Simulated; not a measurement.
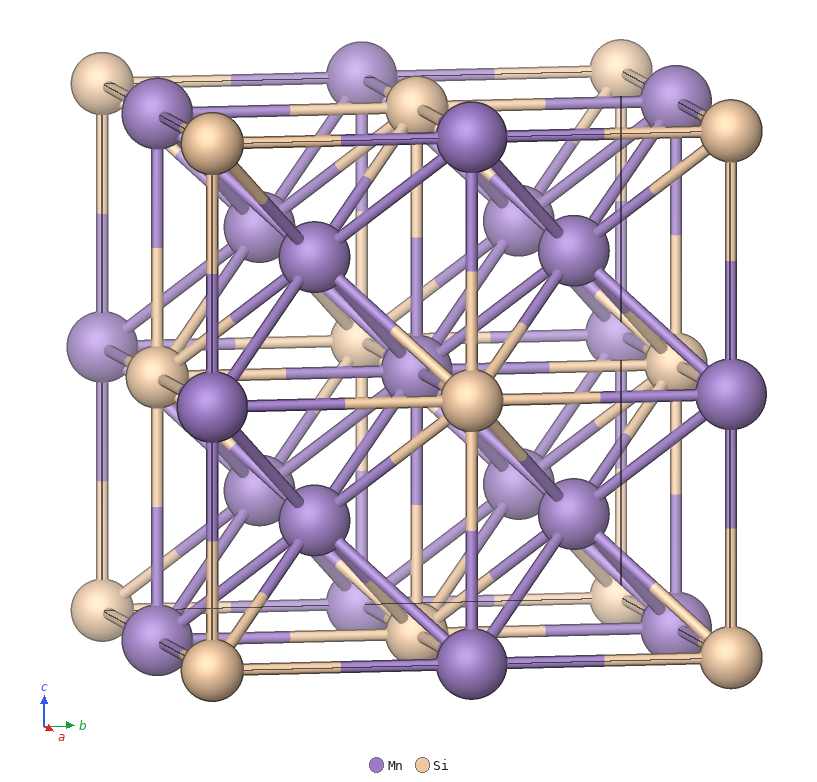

An orthographic ball-and-stick view of the structure, slightly off an axis. The conventional unit cell is drawn as a box.

The cell is given by a = 5.64 Å, b = 5.64 Å, c = 5.64 Å, α = 90.00°, β = 90.00°, γ = 90.00°.

The composition is Mn3Si.

Q: What lattice type does the structure have?

A: Face-centred cubic.

Q: Which of the 230 space groups is it?

A: Fm-3m (No. 225), with Mn on 4b, Mn on 8c and Si on 4a.

Q: Give the prototype.

A: D0₃ (BiF₃ or Fe₃Al type).

Q: In how many dimensions do the bonds extend?

A: The bonds build a three-dimensional framework.

Its origin is a structure as deposited in the Crystallography Open Database. Earlier steps of the study may have refined or changed the cell and positions. An electronic-structure calculation with the program was run on it.

A run of the PBE single point behind this (4 atoms in its input) took 40 s on one thread of Arm Neoverse V2, with a peak memory of 0.67 GiB. The host was shared, so the time is rough. The program was a development build.
